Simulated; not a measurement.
**Band-structure calculation of TaN**

The run: band-structure calculation of TaN (6 atoms in the cell). Method and program: DFT, PBEsol, all-electron LAPW, scalar-relativistic, no spin polarisation.

The structure derives from an entry of the Crystallography Open Database. It belongs to a series of runs on one base structure; here: equal xx and yy strain of -1 %. Figures and captions count atoms from 1; the log counts them from 0 in places.

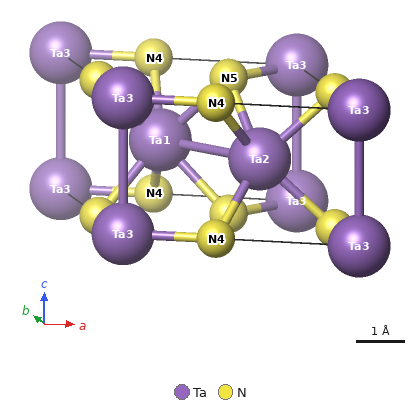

The structure (ball-and-stick view of the cell of the calculation, seen slightly off an axis; atoms are numbered from 1 in the order of the input). An atom can appear more than once, as a periodic image.

## Input
```yaml
crystal:
  lattice:
    - [5.1440408582, 0.0, 0.0]
    - [-2.5720204291, 4.4548700613, 0.0]
    - [0.0, 0.0, 2.911]
  atoms:
    - { symbol: Ta, position: [0.3333333333, 0.6666666667, 0.5] }
    - { symbol: Ta, position: [0.6666666667, 0.3333333333, 0.5] }
    - { symbol: Ta, position: [0.0, 0.0, 0.0] }
    - { symbol: "N", position: [0.39285, 0.0, 0.0] }
    - { symbol: "N", position: [0.60715, 0.60715, 0.0] }
    - { symbol: "N", position: [0.0, 0.39285, 0.0] }
kpoints:
  mp_grid: { grid: [6, 6, 9] }
  band_path:
    path:
      - [0.0, 0.0, 0.0]
      - [0.5, 0.0, 0.0]
      - [0.3333333333, 0.3333333333, 0.0]
      - [0.0, 0.0, 0.0]
      - [0.0, 0.0, 0.5]
      - [0.5, 0.0, 0.5]
      - [0.3333333333, 0.3333333333, 0.5]
      - [0.0, 0.0, 0.5]
      - [0.5, 0.0, 0.5]
    npoints: 5
scf:
  occupations: { method: fermi_dirac, width: 0.01 }
hamiltonian:
  xc: pbesol
  pseudopotentials: { kind: all_electron, lapw: { basis_error: 0.001 } }
output:
  forces: true
  stress: true
  eigenvalues: true
```

Launch command:
```bash
dft run input.yaml --threads 2 --pin off --max-ram 8192MiB --backend cpu --events-out ev --progress --plain --runs-dir out
```

## Output
```
LAPW: plane waves up to 10.682 Å⁻¹, error target 1.0e-3 eV per atom; small_component_spin mean_spin; N in spheres of 0.843 Å, 7 of its electrons in bands, Dirac shells []; Ta in spheres of 1.178 Å, 45 of its electrons in bands, Dirac shells [] (how accurate: hamiltonian.pseudopotentials.lapw.basis_error, Limitations)
Engine: dft, x86_64-unknown-linux-gnu
Pseudopotentials: kind: all_electron
Pseudopotential: Ta, LAPW, valence charge 45, lapw/all_electron/scalar/gaussian/Ta, Koelling and Harmon's equation, gaussian nucleus
Pseudopotential: N, LAPW, valence charge 7, lapw/all_electron/scalar/gaussian/N, Koelling and Harmon's equation, gaussian nucleus
Functional definition: PBEsol
  exchange = pbesol_x
  correlation = pbesol_c
Crystal: 6 atoms, lattice volume = 66.709 Å³
Basis set: ecut = 434.7729540650808 eV, 1335 PW (Γ), exchange–correlation at level 2
Bands: 94, of which v1, the nominal top of the filled ones, is band 78 counted from 1 (77 counted from 0)
Symmetry: 12 space group operations
Space group: P-62m (ITA 189), of the structure as read, at distance tolerance 4.1e-5 Å
k-points: 35 of 324 (time reversal used)
Non-local potential: Ta, projectors of the file, none
Non-local potential: N, projectors of the file, none
Initial density: superposition of atomic densities (chi_scale 0.1, normalization cell, long waves kept (reshape's long-wave potential 0.01 eV rms))
Initial wavefunctions: plane waves of lowest kinetic energy (no species holds an atomic orbital)
Functional: x = pbesol(κ = 0.804, μ = 0.12345679012345678), c = pbesol(β = 0.046)
iter 1 solved again at ethr=1.01e-2 eV; its pass at ethr=1.00e-1 eV (dr2=1.57e1 eV) is discarded
SCF iter   1: F=—  HF=-1277797.798560 eV  |F-HF|=—  |Δ(HF+E_count)|=         —  Δρ=1.42e-1  dr2=1.57e1  ethr=1.01e-2  ⟨swp⟩=2.0  Hψ=20211  notcnv=0
preconditioner: auto → Resta (q_TF=auto, 3.143 Å⁻¹)  ε∞=4.4  [insulator: Δε(μ)=0.120 eV  Ē_g=23.453 eV  σ=0.010 eV  W_gap=0.92  n_scr=32 (ndim 8)  ℏωp=43.1 eV  f_vac=0.000  D(μ)=0.57/eV (n_scr^D=0)  ε∞_Penn≈4.4]
iter 2 solved again at ethr=1.45e-4 eV; its pass at ethr=1.01e-2 eV (dr2=2.26e-1 eV) is discarded
SCF iter   2: F=—  HF=-1277792.265379 eV  |F-HF|=—  |Δ(HF+E_count)|=    5.53e0  Δρ=2.75e-2  dr2=2.25e-1  ethr=1.45e-4  ⟨swp⟩=2.0  Hψ=16725  notcnv=0
preconditioner: auto → Kerker (q_TF=auto, 3.143 Å⁻¹)  [metal: Δε(μ)=0.009 eV  Ē_g=24.372 eV  σ=0.010 eV  W_gap=0.21  n_scr=32 (ndim 8)  ℏωp=43.1 eV  f_vac=0.000  D(μ)=3.71/eV (n_scr^D=32)]
SCF iter   3: F=—  HF=-1277792.110494 eV  |F-HF|=—  |Δ(HF+E_count)|=         —  Δρ=2.91e-2  dr2=6.60e-1  ethr=1.44e-4  ⟨swp⟩=3.0  Hψ=10956  notcnv=0
the basis was enlarged: its passes take 1.6 MiB over the memory plan, 2 of 2 planned eigensolver slots
SCF iter   4: F=—  HF=-1277792.078531 eV  |F-HF|=—  |Δ(HF+E_count)|=   3.20e-2  Δρ=9.79e-3  dr2=7.33e-2  ethr=1.44e-4  ⟨swp⟩=2.0  Hψ=10396  notcnv=0
SCF iter   5: F=—  HF=-1277791.985941 eV  |F-HF|=—  |Δ(HF+E_count)|=   9.26e-2  Δρ=3.53e-3  dr2=4.59e-3  ethr=4.70e-5  ⟨swp⟩=2.1  Hψ=10387  notcnv=0
SCF iter   6: F=—  HF=-1277791.985258 eV  |F-HF|=—  |Δ(HF+E_count)|=   6.83e-4  Δρ=1.43e-3  dr2=1.86e-3  ethr=2.94e-6  ⟨swp⟩=2.0  Hψ=10395  notcnv=0
SCF iter   7: F=—  HF=-1277791.984847 eV  |F-HF|=—  |Δ(HF+E_count)|=   4.11e-4  Δρ=5.91e-4  dr2=2.60e-4  ethr=1.19e-6  ⟨swp⟩=2.0  Hψ=9837  notcnv=0
SCF iter   8: F=—  HF=-1277791.984855 eV  |F-HF|=—  |Δ(HF+E_count)|=   8.38e-6  Δρ=2.01e-4  dr2=3.96e-5  ethr=1.67e-7  ⟨swp⟩=2.0  Hψ=9837  notcnv=0
SCF iter   9: F=—  HF=-1277791.984810 eV  |F-HF|=—  |Δ(HF+E_count)|=   4.55e-5  Δρ=8.25e-5  dr2=4.96e-6  ethr=2.54e-8  ⟨swp⟩=2.0  Hψ=9837  notcnv=0
SCF iter  10: F=—  HF=-1277791.984808 eV  |F-HF|=—  |Δ(HF+E_count)|=   1.57e-6  Δρ=3.56e-5  dr2=9.85e-7  ethr=3.18e-9  ⟨swp⟩=2.0  Hψ=9837  notcnv=0
SCF iter  11: F=—  HF=-1277791.984808 eV  |F-HF|=—  |Δ(HF+E_count)|=   2.33e-9  Δρ=1.47e-5  dr2=1.87e-7  ethr=6.31e-10  ⟨swp⟩=2.0  Hψ=9837  notcnv=0
SCF iter  12: F=-1277791.984808 eV  HF=-1277791.984808 eV  |F-HF|=2.28e-8  |Δ(HF+E_count)|=   4.17e-8  Δρ=4.88e-6  dr2=1.91e-8  ethr=1.20e-10  ⟨swp⟩=2.0  Hψ=9837  notcnv=0
SCF 1 converged in 12 iterations: F = -1277791.984808 eV  dr2 = 1.91e-8
```

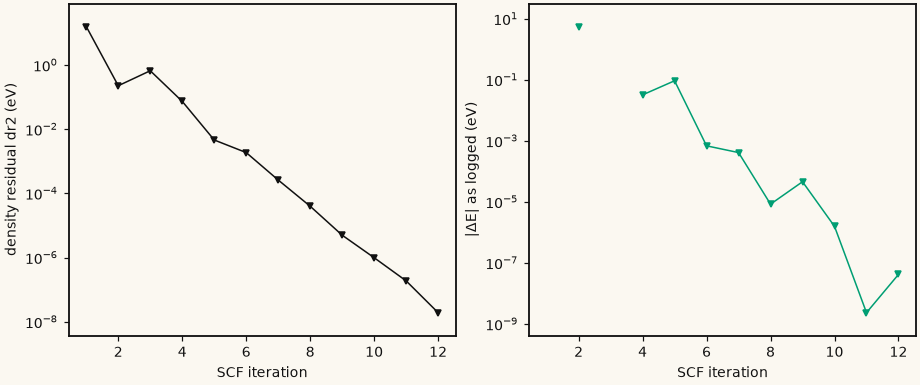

Convergence of the self-consistent field: density residual dr2 and size of the energy change against the SCF iteration. The residual comes down, with one marked jump up, by a factor of about 3, at step 3.

```
NSCF: frozen V_eff on 41 k-points
SCF converged after 12 iterations
Free energy (F): -1277791.984808 eV
Harris-Foulkes:  -1277791.984808 eV  (|F-HF|=2.28e-8)
Internal energy: -1277791.984583 eV  (E = F + TS)
E sigma→0 (E₀):  -1277791.984695 eV
Entropy (-TS):   -0.000225 eV (-0.038 meV/atom)
Fermi energy:    25.040729 eV
--- Per-component energies (eV) ---
  E_band       = -17377.742862
  E_kinetic    = 1425710.296838
  E_xc         = -26040.660492
  E_electrostatic = -2677461.620929  (all electrons and nuclei)
  E_smearing   = -0.000225  (= −TS)
  E_closure    = 0.000000  (closes the sum)
  E_atoms      = -1277726.704966  (free atoms, spherical and without spin; not in F)
  Σ components = -1277791.984808   (vs F -1277791.984808, Δ=0.00e0)
  Basis errors (estimates in eV, not in F): energy 4.2e-4 per atom: plane waves 3.8e-4 (2.2e-4 summed), levels above the bands 0.0e0, relativity 1.7e-8, radial functions 4.1e-5, core shells 7.0e-11; eigenvalues (radial functions only) 2.5e-6; not estimated: angular momenta, meshes, grids; target (lapw.basis_error) 1.0e-3; muffin-tin radii N 0.843 Å, Ta 1.178 Å
--- Forces (eV/Å), atoms counted from 1 ---
  atom   1  Ta     0.00000000    -0.00000000     0.00000000
  atom   2  Ta     0.00000000     0.00000000     0.00000000
  atom   3  Ta    -0.00000000     0.00000000     0.00000000
  atom   4  N      0.16072914     0.00000000     0.00000000
  atom   5  N     -0.08036457    -0.13919552     0.00000000
  atom   6  N     -0.08036457     0.13919552     0.00000000
  max |Σ_I F_I| component: 3.75e-16 eV/Å
--- Stress (GPa, compression-positive) ---
        4.538544       0.000000       0.000000
        0.000000       4.538544       0.000000
        0.000000       0.000000      -0.923168
  P = ⅓ Tr σ = 2.7180 GPa (27.180 kbar)
--- Band table (eV; the first three rows and the last of 35) ---
  k-point 0: bands = ["-510.4043", "-510.4043", "-509.8289", "-371.0994", "-371.0994", "-371.0994", "-371.0994", "-371.0883", "-371.0883", "-370.5271", "-370.5271", "-370.5032", "-351.1685", "-351.1685", "-351.1685", "-192.8812", "-192.8812", "-192.8812", "-192.8812", "-192.8785", "-192.8785", "-192.8785", "-192.8785", "-192.8565", "-192.8565", "-192.3076", "-192.3076", "-192.2997", "-192.2997", "-192.2689", "-44.2120", "-44.1603", "-43.5929", "-11.0832", "-11.0832", "-10.7072", "-10.7072", "-10.5394", "-10.4160", "-10.2711", "-10.2711", "-9.6553", "4.0044", "4.0044", "4.0047", "4.0258", "4.0258", "4.0258", "4.0293", "4.0293", "4.0379", "4.0379", "4.0628", "4.0663", "4.0675", "4.0874", "4.5551", "4.5984", "4.6193", "4.6193", "4.6245", "4.6245", "4.6815", "6.6493", "9.4982", "9.4982", "15.5278", "18.4311", "18.4311", "18.4816", "19.1216", "19.1216", "19.9891", "19.9891", "20.7226", "21.6400", "23.1953", "24.1414", "24.1414", "25.5334", "25.5334", "26.9717", "26.9717", "27.0854", "27.7952", "28.2961", "28.2961", "30.4275", "30.4275", "32.1951", "32.1951", "34.1733", "34.8904", "34.8904"]
  k-point 1: bands = ["-510.4043", "-510.4043", "-509.8289", "-371.0994", "-371.0994", "-371.0994", "-371.0994", "-371.0883", "-371.0883", "-370.5271", "-370.5271", "-370.5032", "-351.1685", "-351.1685", "-351.1685", "-192.8812", "-192.8812", "-192.8812", "-192.8812", "-192.8785", "-192.8785", "-192.8785", "-192.8785", "-192.8565", "-192.8565", "-192.3076", "-192.3076", "-192.2997", "-192.2997", "-192.2689", "-44.2067", "-44.1551", "-43.5883", "-11.0652", "-11.0652", "-10.6874", "-10.6874", "-10.6485", "-10.5126", "-10.2712", "-10.2712", "-9.7374", "4.0056", "4.0056", "4.0078", "4.0250", "4.0250", "4.0263", "4.0344", "4.0344", "4.0364", "4.0364", "4.0613", "4.0630", "4.0664", "4.0813", "4.5575", "4.5987", "4.6184", "4.6184", "4.6275", "4.6275", "4.6755", "6.8852", "9.4255", "9.4255", "15.9436", "18.1700", "18.1700", "18.6668", "19.0873", "19.0873", "19.9220", "19.9220", "20.0635", "22.1215", "23.6025", "23.6025", "23.7594", "26.2234", "26.2234", "27.0260", "27.0260", "27.2805", "28.0146", "28.3339", "28.3339", "30.3058", "30.3058", "31.8052", "31.8052", "34.4715", "35.4655", "35.4655"]
  k-point 2: bands = ["-510.4043", "-510.4043", "-509.8289", "-371.0994", "-371.0994", "-371.0994", "-371.0994", "-371.0883", "-371.0883", "-370.5271", "-370.5271", "-370.5032", "-351.1685", "-351.1685", "-351.1685", "-192.8812", "-192.8812", "-192.8812", "-192.8812", "-192.8785", "-192.8785", "-192.8785", "-192.8785", "-192.8565", "-192.8565", "-192.3076", "-192.3076", "-192.2997", "-192.2997", "-192.2689", "-44.1930", "-44.1421", "-43.5767", "-11.0195", "-11.0195", "-10.9161", "-10.7511", "-10.6343", "-10.6343", "-10.2743", "-10.2743", "-9.9407", "4.0027", "4.0027", "4.0140", "4.0276", "4.0290", "4.0290", "4.0346", "4.0346", "4.0458", "4.0458", "4.0462", "4.0634", "4.0666", "4.0670", "4.5621", "4.5993", "4.6162", "4.6162", "4.6350", "4.6350", "4.6613", "7.5135", "9.2340", "9.2340", "17.0533", "17.6436", "17.6436", "18.2354", "18.8945", "18.8945", "19.7251", "19.7709", "19.7709", "23.1135", "23.1135", "23.3944", "25.0631", "26.5571", "26.5571", "27.1803", "27.1803", "27.8417", "28.5921", "28.8532", "28.8532", "30.0608", "30.0608", "31.2008", "31.2008", "34.8676", "35.8770", "35.8770"]
  k-point 34: bands = ["-510.4043", "-510.4043", "-509.8289", "-371.0994", "-371.0994", "-371.0994", "-371.0994", "-371.0883", "-371.0883", "-370.5271", "-370.5271", "-370.5032", "-351.1685", "-351.1685", "-351.1685", "-192.8812", "-192.8812", "-192.8812", "-192.8812", "-192.8785", "-192.8785", "-192.8785", "-192.8785", "-192.8564", "-192.8564", "-192.3076", "-192.3076", "-192.2997", "-192.2997", "-192.2689", "-44.1424", "-44.1424", "-43.5549", "-11.3036", "-11.3036", "-11.0055", "-10.7250", "-10.7250", "-10.4566", "-10.2834", "-10.2834", "-10.2792", "3.9785", "4.0008", "4.0008", "4.0319", "4.0380", "4.0380", "4.0424", "4.0424", "4.0460", "4.0460", "4.0540", "4.0649", "4.0649", "4.0689", "4.5642", "4.6001", "4.6116", "4.6116", "4.6378", "4.6484", "4.6484", "8.5090", "9.1798", "9.1798", "16.7806", "16.7806", "17.6851", "17.6851", "17.6932", "18.4607", "18.4975", "20.9186", "20.9186", "22.5550", "22.5550", "23.2721", "27.3743", "27.3743", "27.6906", "27.9727", "27.9727", "28.8518", "29.0474", "29.0474", "30.5045", "31.3510", "31.3510", "31.4237", "32.4708", "34.0124", "34.0124", "35.2711"]
```

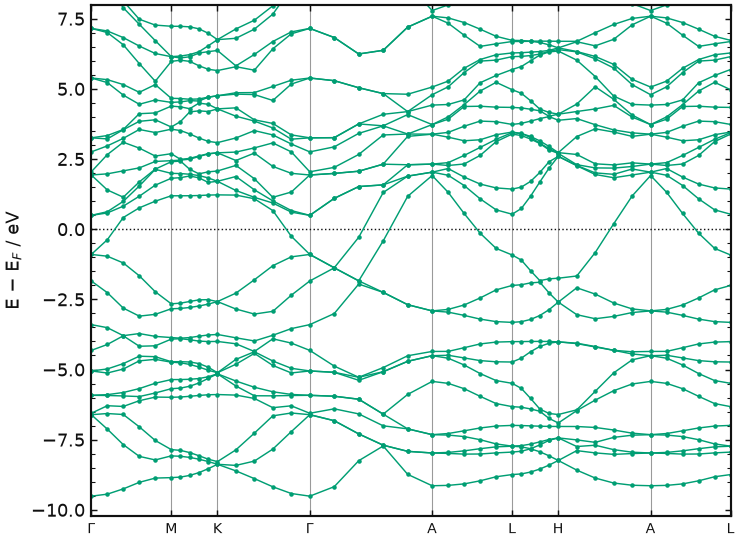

Band structure along Γ–M–K–Γ–A–L–H–A–L, with energies from the Fermi level. Bands cross the Fermi level: a metal at this level of theory.

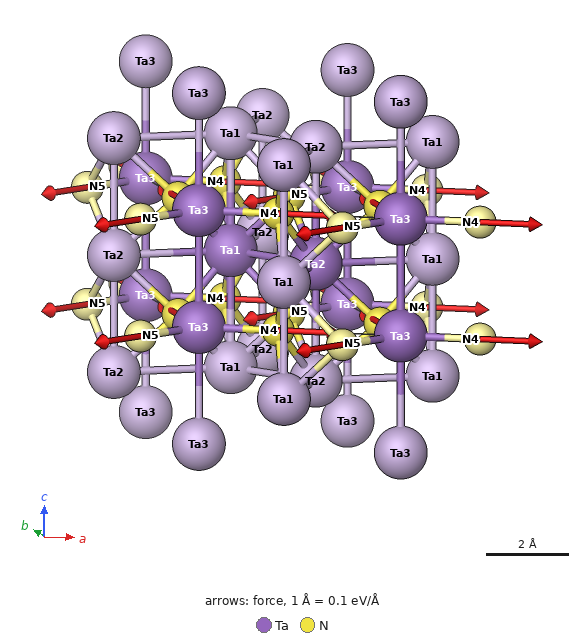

Forces on the atoms as red arrows (ball-and-stick view of the cell of the calculation, seen slightly off an axis; neighbours outside the cell are drawn fainter; atoms are numbered from 1 in the order of the input). The largest act on all 3 N atoms (0.16 eV/Å). The geometry is not a stationary point of this energy.

## Summary

- outcome: converged
- space group (tolerance 0.01 Å): P-62m (189)
- electrons in bands: 156
- free energy: −1277791.9848 eV
- Fermi energy: 25.041 eV
- pressure: 2.72 GPa
- electronic character: metal
- largest force (length of the vector): 0.161 eV/Å
- hardware: 2 threads of Intel Xeon (Granite Rapids), 64 GiB of memory available, shared host
- wall time: 80 s (CPU time 2.6 min)
- peak memory: 0.92 GiB

## Notes

Spin–orbit coupling is left out, which matters for Ta.
